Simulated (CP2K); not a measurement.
# Energy of Sb along an even scaling of the cell

System: Sb (I4/mmm, 1 atom in the cell).
Method: Kohn-Sham DFT of a periodic cell, PBEsol with D4, GTH-PBE with UZH-TZVP basis, no spin polarisation (CP2K 2026.2).

The 6 runs differ only in the geometry, by an even scaling of the cell at fixed fractional positions. The structure derives from a Materials Project entry.

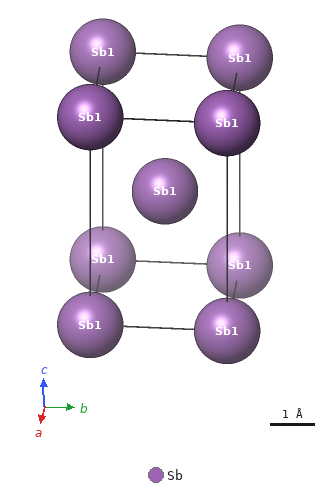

Figure 1. The structure of run 4 (spheres-only view of the cell 2 times as large as that of the calculation, set on its symmetry axes, seen at an oblique angle; atoms are numbered from 1 in the order of the input).

## Input of run 4
```
&GLOBAL
  PROJECT sb_eos
  RUN_TYPE ENERGY_FORCE
  PRINT_LEVEL LOW
&END GLOBAL
&FORCE_EVAL
  METHOD QS
  STRESS_TENSOR ANALYTICAL
  &DFT
    BASIS_SET_FILE_NAME BASIS_MOLOPT_UZH
    POTENTIAL_FILE_NAME POTENTIAL_UZH
    WFN_RESTART_FILE_NAME previous-RESTART.kp
    &MGRID
      CUTOFF 450
      REL_CUTOFF 60
      NGRIDS 5
    &END MGRID
    &QS
      METHOD GPW
      EPS_DEFAULT 1.0E-10
    &END QS
    &KPOINTS
      SCHEME MONKHORST-PACK 12 12 12
      GAMMA_CENTERED T
      SYMMETRY T
      SYMMETRY_BACKEND SPGLIB
    &END KPOINTS
    &SCF
      SCF_GUESS RESTART
      EPS_SCF 1.0E-6
      MAX_SCF 100
      ADDED_MOS 8
      CHOLESKY OFF
      EPS_EIGVAL 1.0E-7
      &DIAGONALIZATION ON
        ALGORITHM STANDARD
      &END DIAGONALIZATION
      &MIXING ON
        METHOD BROYDEN_MIXING
        ALPHA 0.4
        BETA 1.5
        NBUFFER 8
      &END MIXING
      &SMEAR ON
        METHOD GAUSSIAN
        SIGMA [eV] 0.01
      &END SMEAR
    &END SCF
    &XC
      &XC_FUNCTIONAL
        &GGA_X_PBE_SOL
        &END GGA_X_PBE_SOL
        &GGA_C_PBE_SOL
        &END GGA_C_PBE_SOL
      &END XC_FUNCTIONAL
      &VDW_POTENTIAL
        POTENTIAL_TYPE PAIR_POTENTIAL
        &PAIR_POTENTIAL
          TYPE DFTD4
          REFERENCE_FUNCTIONAL PBEsol
          D4_CUTOFF 20
        &END PAIR_POTENTIAL
      &END VDW_POTENTIAL
    &END XC
    &PRINT
      &KPOINTS ON
      &END KPOINTS
      &MULLIKEN ON
      &END MULLIKEN
      &MO ON
        ENERGIES T
        OCCUPATION_NUMBERS T
        &EACH
          QS_SCF 0
        &END EACH
        ADD_LAST NUMERIC
      &END MO
    &END PRINT
  &END DFT
  &SUBSYS
    &CELL
      ABC 3.5340296928 3.5340296927 3.5340296928
      ALPHA_BETA_GAMMA 126.6335899790 126.6335899771 78.8492627154
      PERIODIC XYZ
    &END CELL
    &COORD
      Sb  0.0000000000 0.0000000000 0.0000000000
    &END COORD
    &KIND Sb
      BASIS_SET TZVP-MOLOPT-PBE-GTH-q5
      POTENTIAL GTH-PBE-q5
    &END KIND
    &PRINT
      &ATOMIC_COORDINATES ON
      &END ATOMIC_COORDINATES
      &CELL ON
      &END CELL
    &END PRINT
  &END SUBSYS
  &PRINT
    &FORCES ON
    &END FORCES
    &STRESS_TENSOR ON
    &END STRESS_TENSOR
  &END PRINT
&END FORCE_EVAL
```

Command:
```bash
OMP_NUM_THREADS=1 cp2k.psmp -i sb_eos.inp -o sb_eos.out
```

Run 5 has the same physical settings and fractional positions; its lattice vectors (Å) are:
```
   3.556979    0.000000    0.000000
   0.687887    3.489829    0.000000
  -2.122433   -1.744915    2.258904
```

## Results, with one run withheld

```csv
run,volume per atom (Å³),"free energy per atom, from the lowest run given (meV)",pressure (GPa)
1,25.344,21.71,5.00
2,25.883,8.08,3.13
3,26.423,0.41,1.46
4,27.501,0.00,−1.23
5,28.040,?,?
6,28.580,16.19,−3.50
```

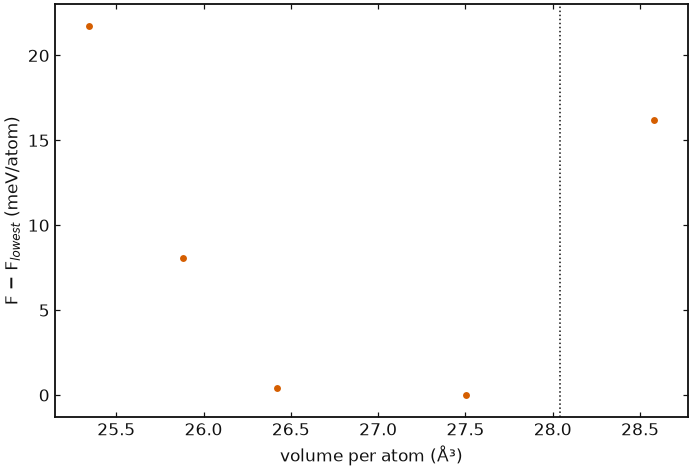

Figure 2. Free energy per atom of the runs given; the dotted line marks run 5.

What should run 5 give?

A cubic polynomial in V^(−2/3) (the Birch–Murnaghan form), fitted to the 5 runs given, misses them by at most 0.03 meV per atom. With x = V^(−2/3) − 0.11193 Å⁻², it reads F = −1.5368 + 1572.9 x + 1.0613e+06 x² + 4.2617e+06 x³ (meV per atom). At run 5 it gives 6.26 meV per atom, and the run itself gives 6.18. The slope of the fit gives a pressure −dF/dV of −2.42 GPa there, and the run prints −2.43 GPa. The fit has its minimum at 26.973 Å³ per atom, where V d²F/dV² gives 68.7 GPa. Cell shape and fractional positions are held, so this is the stiffness under even scaling; the relaxed bulk modulus wasn't computed.

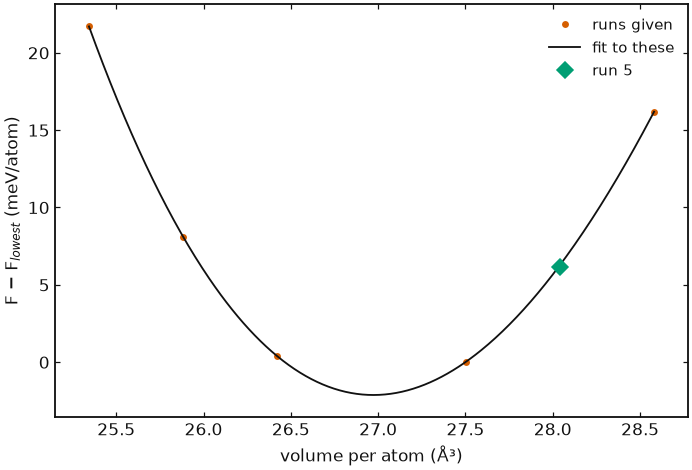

Figure 3. The fit and the withheld run.

## Some lines of the output (run 5)
```
[...]
  Total energy:                                                -5.52347824830638
  Total energy (extrapolated to sigma->0):                     -5.52347791981374
 MO| E(Fermi):            0.223797 a.u.          6.089829 eV
 MO| Band gap:            0.019459 a.u.          0.529517 eV
 MO| Band gap:            0.042250 a.u.          1.149681 eV
 MO| Band gap:            0.072752 a.u.          1.979682 eV
 MO| Band gap:            0.083910 a.u.          2.283309 eV
 MO| Band gap:            0.058776 a.u.          1.599376 eV
 MO| Band gap:            0.075724 a.u.          2.060563 eV
 MO| Band gap:            0.063062 a.u.          1.715991 eV
 MO| Band gap:            0.092432 a.u.          2.515203 eV
 MO| Band gap:            0.078454 a.u.          2.134836 eV
 MO| Band gap:            0.080062 a.u.          2.178591 eV
 MO| Band gap:            0.079271 a.u.          2.157065 eV
```

Time and hardware: 6 timed runs behind this (PBEsol+D4 single point) took 14 to 15 s of wall time each (median 15 s), on one thread of Intel Xeon Platinum 8488C (Sapphire Rapids). The hosts were shared with other jobs.
